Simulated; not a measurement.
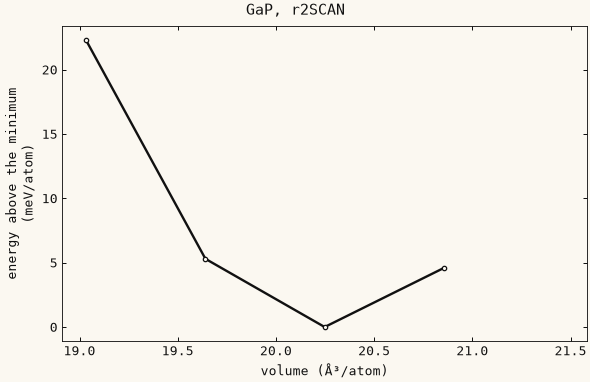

Plotted: energy above the minimum against volume for GaP, space group P6_3mc (No. 186).

Cell as given: a = 3.842 Å, b = 3.842 Å, c = 6.337 Å, α = 90.00°, β = 90.00°, γ = 120.00°; 4 atoms.

Computed with an electronic-structure code: third-order Birch-Murnaghan fit to density functional energies at scaled volumes of the given relaxed cell, shape and atoms relaxed at each volume (as far as symmetry leaves them free); energies count from the fitted minimum; plane waves with PAW datasets, Γ-centred k mesh. Level: r2SCAN, no spin polarisation.

- wave cutoff: 500 eV
- k mesh: 12×12×4
- occupations: Gaussian
- smearing width: 0.02 eV

The point at volume 21.463 Å³/atom is left out of the plot. What does the calculation give there?

```tsv
volume (Å³/atom)	energy above the minimum (meV/atom)
21.463	17.8
```

Time and hardware: 5 of the runs behind this (inputs of 4 atoms) took 32 to 80 s of wall time each (median 57 s), on one thread of Arm Neoverse V1 or Intel Xeon 6975P-C (Granite Rapids). The hosts were shared, and the program was a development build.
